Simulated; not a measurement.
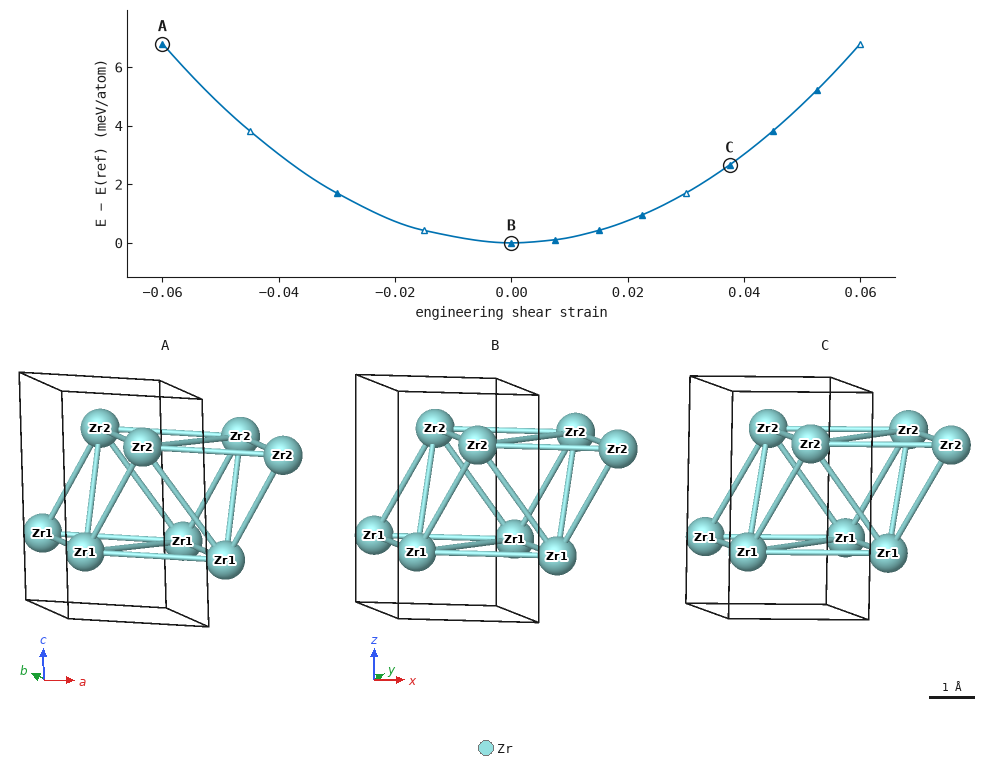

Energy scan for a crystal of Zr (P6_3/mmc), in which the cell is strained in shear in the xz plane, with the atoms kept at their fractional coordinates. x, y and z are the Cartesian axes of the input. The lettered frames are marked on the plot. Hollow markers are points alike by symmetry, not computed again. The picture is a ball-and-stick view of the cell of the calculation, repeated 2 × 2 × 1 with one cell outlined, seen slightly off an axis.

Method: DFT PBE, scalar-relativistic, plane waves, PAW. Set-up: plane-wave cutoff 420 eV; k-point mesh 18 × 18 × 10; occupations gaussian; smearing width 0.15 eV; no spin polarisation. Energies (free energies at the smearing named) are counted from the cell as listed in its source, which wasn't relaxed.

**Read off the main features of the energy profile.**

The lowest computed point lies at the strain 0.00 (0.00 meV/atom). The curvature at zero strain, (1/V) d²E/dε², is about 26 GPa; it is C₅₅ with clamped ions. The distortion takes the space group from P6_3/mmc to C2/c. At the strain −0.06 the cell of the drawing goes a 3.232 → 3.233 Å, c 5.147 → 5.149 Å, α 90.0° → 88.3°, β 90.0° → 93.4°.

Timing: 9 of the runs behind this (PBE single point; inputs of 2 atoms) took 7.1 to 39 s of wall time each (median 28 s), on one thread of Arm Neoverse V1. Launch command: `dft run input.yaml --threads 1 --pin off --max-ram 2560MiB --backend cpu --events-out ev --progress --plain --runs-dir out`. The hosts were shared, and the program was a development build.
